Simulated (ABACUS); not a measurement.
## Run report: PbTe, geometry relaxation (part 3 of 3)

PbTe (Fm-3m, 2 atoms in the cell); Kohn-Sham DFT of a periodic cell, PBE, SG15 ONCV 1.2 PBE, no spin polarisation (ABACUS 3.10.1); cutoff 1360.57 eV, 6×6×6 k-mesh, fermi-dirac of 0.05 eV. The structure derives from an entry of the Crystallography Open Database.

Geometry of the input (Å; fractional positions):
```
0.0000  3.2310  3.2310
3.2310  0.0000  3.2310
3.2310  3.2310  0.0000
Pb 0.0000  0.0000  0.0000
Te 0.5000  0.5000  0.5000
```

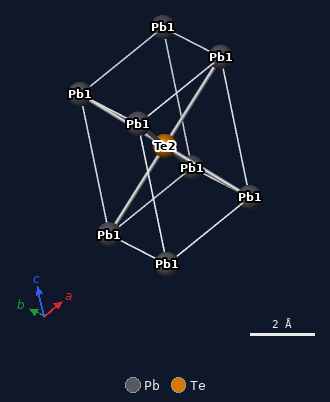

Fig. 1: The geometry at step 2 of the log (ball-and-stick view of the cell of the calculation, seen slightly off an axis; atoms are numbered from 1 in the order of the input).

### File opt.log
```
       Step          Energy          fmax
LBFGS:    0    -3914.635355        0.627057
LBFGS:    1    -3914.650455        0.494479
LBFGS:    2    -3914.676571        0.036426
LBFGS:    3    -3914.676753        0.002268
```

### Standard output
```
ABACUS v3.10.1

               Atomic-orbital Based Ab-initio Computation at UStc

%%%%%%%%%%%%%%%%%%%%%%%%%%%%%%%%%%%%%%%%%%%%%%%%%%%%%%%%%%%%%%%%%%%%%%%%%%%%%%%%%%%%%%%%%%%%%%%%%%%%%%%%%
 Warning: the number of valence electrons in pseudopotential > 4 for Pb: [Xe] 4f14 5d10 6s2 6p2
 Warning: the number of valence electrons in pseudopotential > 6 for Te: [Kr] 4d10 5s2 5p4
 Pseudopotentials with additional electrons can yield (more) accurate outcomes, but may be less efficient.
 If you're confident that your chosen pseudopotential is appropriate, you can safely ignore this warning.
%%%%%%%%%%%%%%%%%%%%%%%%%%%%%%%%%%%%%%%%%%%%%%%%%%%%%%%%%%%%%%%%%%%%%%%%%%%%%%%%%%%%%%%%%%%%%%%%%%%%%%%%%

 UNIFORM GRID DIM        : 60 * 60 * 60
 UNIFORM GRID DIM(BIG)   : 20 * 20 * 20
 ---------------------------------------------------------
 Self-consistent calculations for electrons
 ---------------------------------------------------------
 SPIN    KPOINTS         PROCESSORS  THREADS     NBASE
 1       16              4           4           36
 ---------------------------------------------------------
 Use Systematically Improvable Atomic bases
 ---------------------------------------------------------
 ELEMENT ORBITALS        NBASE       NATOM       XC
 Pb      2s2p2d-8au      18          1
 Te      2s2p2d-8au      18          1
 ---------------------------------------------------------
 Initial plane wave basis and FFT box
 ---------------------------------------------------------
 -------------------------------------------
 SELF-CONSISTENT :
 -------------------------------------------
 START CHARGE      : atomic
 ITER       ETOT/eV          EDIFF/eV         DRHO     TIME/s
 GE1     -3.91445844e+03   0.00000000e+00   3.7160e-02   0.26
 GE2     -3.91466203e+03  -2.03587911e-01   9.8493e-03   0.24
 GE3     -3.91467615e+03  -1.41161607e-02   3.4456e-03   0.24
 GE4     -3.91467655e+03  -4.09159460e-04   4.8913e-04   0.24
 GE5     -3.91467657e+03  -1.62803239e-05   5.5788e-05   0.24
 GE6     -3.91467657e+03  -5.18932168e-08   1.0941e-05   0.24
 GE7     -3.91467657e+03  -1.07950389e-08   2.9999e-06   0.25
 GE8     -3.91467657e+03  -6.62798992e-10   4.1799e-07   0.24
 GE9     -3.91467657e+03   1.54678878e-10   1.8004e-08   0.24
----------------------------------------------------------------
 TOTAL-STRESS (KBAR)
----------------------------------------------------------------
         1.6237288050        -0.0000000000        -0.0000000000
        -0.0000000000         1.6237288050         0.0000000000
        -0.0000000000         0.0000000000         1.6237288050
----------------------------------------------------------------
 TOTAL-PRESSURE: 1.623729 KBAR
```

### File mulliken.txt
```
 0
CALCULATE THE MULLIkEN ANALYSIS FOR EACH ATOM
 Total charge:	30
Decomposed Mulliken populations
0                             Zeta of Pb              Spin 1
s                                      0              1.9084
s                                      1              0.0517
SUM OVER M+Zeta                                       1.9601

pz                                     0              0.5182
px                                     0              0.4622
py                                     0              0.4381
SUM OVER M                                            1.4186
pz                                     1             -0.0266
px                                     1             -0.0214
py                                     1             -0.0209
SUM OVER M                                           -0.0689
SUM OVER M+Zeta                                       1.3497

dz^2                                   0              1.9996
dxz                                    0              1.9997
dyz                                    0              1.9997
dx^2-y^2                               0              1.9980
dxy                                    0              1.9989
SUM OVER M                                            9.9958
dz^2                                   1              0.0732
dxz                                    1              0.0199
dyz                                    1              0.0240
dx^2-y^2                               1              0.0496
dxy                                    1              0.0237
SUM OVER M                                            0.1903
SUM OVER M+Zeta                                      10.1861

SUM OVER M+Zeta+L                                    13.4959

Total Charge on atom:                 Pb             13.4959


1                             Zeta of Te              Spin 1
s                                      0              1.9561
s                                      1              0.0308
SUM OVER M+Zeta                                       1.9869

pz                                     0              1.4326
px                                     0              1.4794
py                                     0              1.4966
SUM OVER M                                            4.4086
pz                                     1             -0.0073
px                                     1             -0.0035
py                                     1             -0.0046
SUM OVER M                                           -0.0153
SUM OVER M+Zeta                                       4.3932

dz^2                                   0              2.0002
dxz                                    0              2.0000
dyz                                    0              2.0000
dx^2-y^2                               0              2.0000
dxy                                    0              2.0000
SUM OVER M                                           10.0003
dz^2                                   1              0.0595
dxz                                    1              0.0127
dyz                                    1              0.0123
dx^2-y^2                               1              0.0234
dxy                                    1              0.0159
SUM OVER M                                            0.1237
SUM OVER M+Zeta                                      10.1240

SUM OVER M+Zeta+L                                    16.5041

Total Charge on atom:                 Te             16.5041
```

### Trajectory as extended XYZ (Å, eV, eV/Å), 4 frames, from step=0 to step=3
```
2
Lattice="0.0000 3.2310 3.2310 3.2310 0.0000 3.2310 3.2310 3.2310 0.0000" Properties=species:S:1:pos:R:3:forces:R:3 step=0 energy=-3914.63536 pressure_GPa=2.98
Pb    0.0000    0.0000    0.0000    0.0000   0.0000   0.0000
Te    3.2310    3.2310    3.2310    0.0000   0.0000   0.0000
2
Lattice="0.0000 3.2455 3.2455 3.2455 0.0000 3.2455 3.2455 3.2455 0.0000" Properties=species:S:1:pos:R:3:forces:R:3 step=1 energy=-3914.65045 pressure_GPa=2.32
Pb    0.0000    0.0000    0.0000    0.0000   0.0000   0.0000
Te    3.2455    3.2455    3.2455    0.0000   0.0000   0.0000
2
Lattice="-0.0000 3.3002 3.3002 3.3002 -0.0000 3.3002 3.3002 3.3002 -0.0000" Properties=species:S:1:pos:R:3:forces:R:3 step=2 energy=-3914.67657 pressure_GPa=0.16
Pb    0.0000    0.0000    0.0000    0.0000   0.0000   0.0000
Te    3.3002    3.3002    3.3002    0.0000   0.0000   0.0000
2
Lattice="0.0000 3.3046 3.3046 3.3046 0.0000 3.3046 3.3046 3.3046 -0.0000" Properties=species:S:1:pos:R:3:forces:R:3 step=3 energy=-3914.67675 pressure_GPa=0.01
Pb    0.0000    0.0000    0.0000    0.0000   0.0000   0.0000
Te    3.3046    3.3046    3.3046    0.0000   0.0000   0.0000
```

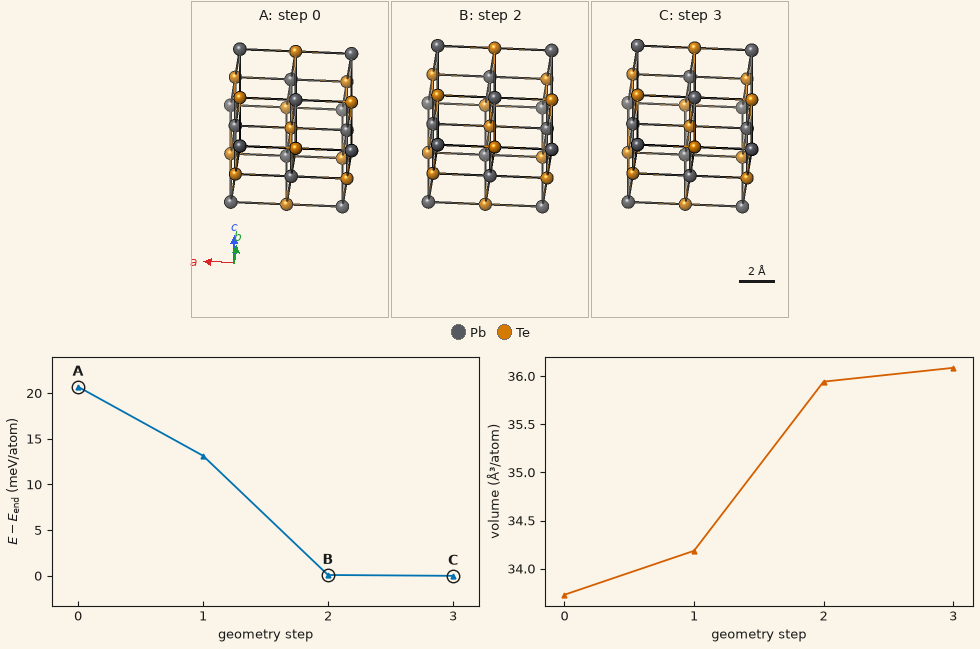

Fig. 2: Frames of the relaxation (ball-and-stick view of the cell 4 times as large as that of the calculation, set on its symmetry axes, seen at an oblique angle) above the curves, on which the letters mark them (steps are counted from 0).

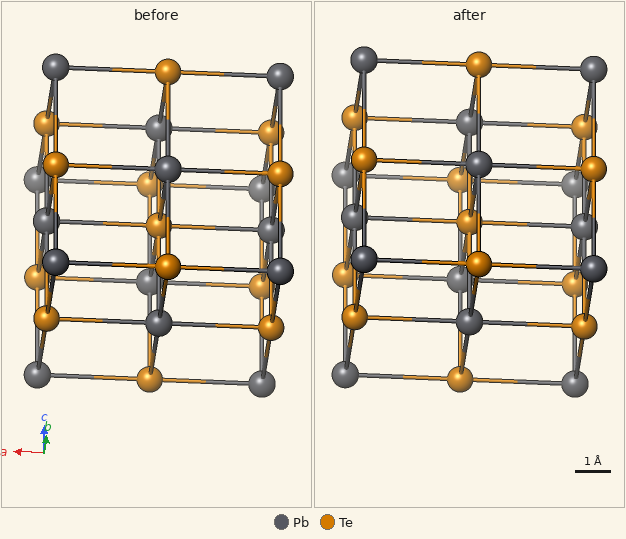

Fig. 3: Before (left) and after (right) the relaxation, at one scale (ball-and-stick view of the cell 4 times as large as that of the calculation, set on its symmetry axes, seen at an oblique angle). The atoms keep their places relative to the cell (all moves are under 0.005 Å). Cell: a = b = c 6.462 → 6.609 Å (+2.3 %). Volume +7.0 %. Among the contacts that change: Pb1–Te2 3.231 → 3.305 Å. The space group stays Fm-3m (No. 225). The energy falls by 20.7 meV per atom in 3 geometry steps. All forces vanish by symmetry, so only the cell relaxes. Pressure: 2.98 GPa at the start and 0.01 GPa at the end. (Atoms are counted from 1 in the order of the input.)

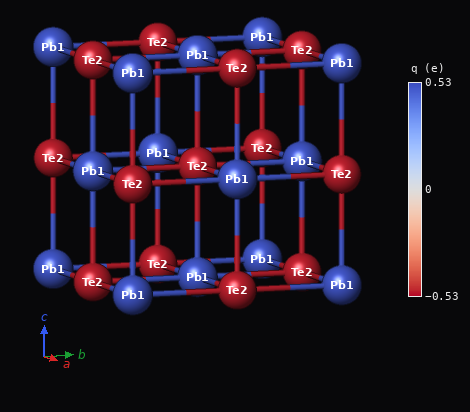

Fig. 4: Mulliken charges, as the colour of each atom (ball-and-stick view of the cell 4 times as large as that of the calculation, set on its symmetry axes, seen slightly off an axis; atoms are numbered from 1 in the order of the input). By element: Pb +0.50 and Te −0.50 e.

### Results in brief

- outcome: converged
- space group (tolerance 0.01 Å): Fm-3m (225)
- electrons treated: 30
- free energy: −3914.6768 eV
- Fermi energy: 9.181 eV
- gap on the k-point mesh: 0.92 eV
- pressure: 0.01 GPa
- final volume: 72.17 Å³
- largest force (length of the vector) at the end: under 0.001 eV/Å
- final cell: a = 4.673 Å, b = 4.673 Å, c = 4.673 Å, α = 60.00°, β = 60.00°, γ = 60.00°
- hardware: 4 threads of Intel Xeon (Granite Rapids), 16 GiB of memory available, shared host
- wall time: 13 s (CPU time 49 s)
- peak memory: 0.44 GiB

### Notes

Points of doubt noted for this run: home made orbitals. Spin–orbit coupling is left out, which matters for Pb.
